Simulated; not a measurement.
# NbN: what the fields show

The calculation's input:

```
crystal:
  lattice:
    - [2.9399979704, 0.0, 0.0]
    - [-1.4699989852, 2.5461129295, 0.0]
    - [0.0, 0.0, 2.79]
  atoms:
    - { symbol: Nb, position: [0.0, 0.0, 0.5322580645] }
    - { symbol: "N", position: [0.6666666667, 0.3333333333, 0.0] }
basis:
  ecutwfc: 420
kpoints:
  mp_grid: { grid: [15, 15, 14] }
hamiltonian:
  xc: pbesol
scf:
  occupations: { method: gaussian, width: 0.1 }
output:
  forces: true
  stress: true
  eigenvalues: true
  write_density: true
  write_potential: true
  elf: true
  volumetric_format: npy
```

Command:

```sh
dft run input.yaml --threads 1 --pin off --max-ram 1331MiB --backend cpu --events-out ev --progress --plain --runs-dir out
```

Below, planes, directions and counts refer to the conventional cell (a = 2.94 Å, b = 2.94 Å, c = 2.79 Å, α = 90.00°, β = 90.00°, γ = 120.00°).

Space group P3m1; changed on purpose from its base cell (one atom moved); not relaxed (largest force 1.4 eV/Å); computed pressure about 10 GPa in this cell.

These are results of DFT PBEsol, scalar-relativistic, plane waves, PAW, not measurements.

The density is the valence pseudo-density of a PAW calculation; it isn't the true density close to the nuclei.

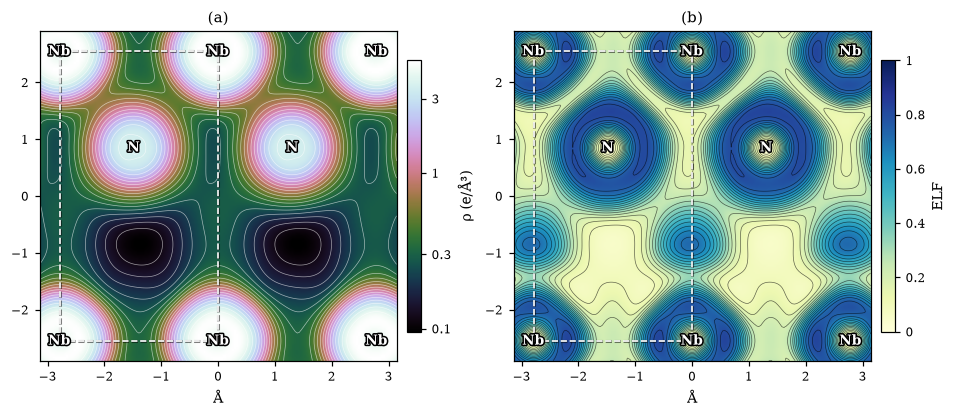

Figure 1. (a) valence electron density; (b) electron localisation function on the (110) plane of the conventional cell.

> Describe what can be read from this map.

Atoms in the plane: Nb and N. Nb–N (2.14 Å): ρ at the midpoint is about 0.66 e/Å³; the ELF peaks at about 0.80 in the valence shell of N, 0.6 Å from its nucleus, and drops to about 0.20 between the two atoms: no shared electron pair shows on this line. Nb–Nb (2.79 Å): ρ at the midpoint is about 0.32 e/Å³; the ELF is about 0.25 at the midpoint: no localised pair shows between them. Nb–N (2.26 Å): ρ is about 0.51 e/Å³ halfway; the ELF peaks at about 0.80 in the valence shell of N, 0.6 Å from its nucleus, and is about 0.20 at the midpoint; no localised pair shows between them. Between the atoms the lowest density in this plane is 0.1 e/Å³. The ELF has a maximum of about 0.70 in the space between the atoms, on no atom or two-centre bond. The features right at Nb lie inside the PAW spheres, where the map follows smoothed inner orbitals and isn't to be read closely.

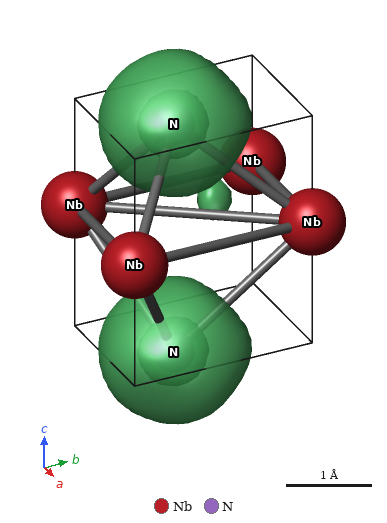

Figure 2. Isosurface of the electron localisation function at 0.65 (green), seen slightly off an axis. Core shells and regions of very low density are left out. Sticks mark near contacts.

> Identify the bonds, lone pairs and shells in this picture.

The surface consists of one region wrapped around N (its valence shell) and one pocket between the atoms, centred on no nucleus (multi-centre or interstitial), counted in one cell of 2 atoms. Any copies at cell faces, edges or corners count once.

> Metal or insulator at this level of theory?

It has no gap at the Fermi level in this calculation; for some compounds with open d or f shells that is a failure of the functional, or of the magnetic order tried, and not a property.

The PBEsol single point behind this (2 atoms in its input) needed 32 s of wall time on one thread (processor not recorded). The program was a development build.
